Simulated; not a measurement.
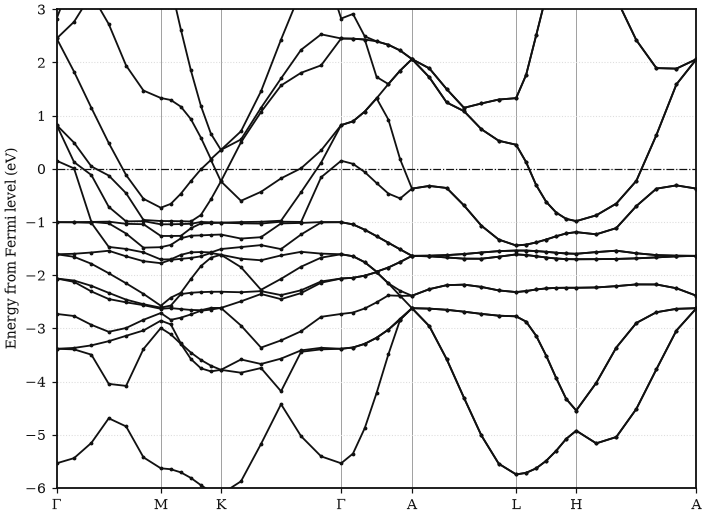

Write a caption that states what the plot shows.

Band structure of NiAs-type NiBi, space group P6_3/mmc, 4 atoms in the cell (a = 4.118 Å, c = 5.244 Å (hexagonal axes)). Method: LDA, all-electron LAPW, collinear spin, ferromagnetic start that ends with little or no moment, no spin-orbit coupling, 8×8×5 k mesh, Fermi-Dirac smearing of 0.05 eV. Energies are counted from the Fermi level. The path runs straight from each named point to the next. The path has few k points, so lines between them are rough.

A metal: bands cross the Fermi level along this path. At A the nearest levels lie 0.37 eV below and 2.06 eV above the Fermi level.

Spin-orbit coupling is left out, which matters for Bi. The cell is at −5 GPa in this functional. The cell comes from a database of computed structures, and whether it is the stable form of this composition wasn't checked. Bands are joined in order of energy, so crossings between the computed points show as kinks or gaps.

The LDA band structure behind this (4 atoms in its input) took 34 s (wall time) on 4 threads of Arm Neoverse V2, with a peak memory of 0.82 GiB. The command was `dft run input.yaml --threads 4 --pin off --max-ram 12288MiB --backend cpu --events-out ev --progress --plain --runs-dir out`. The host was shared, and the program was a development build.
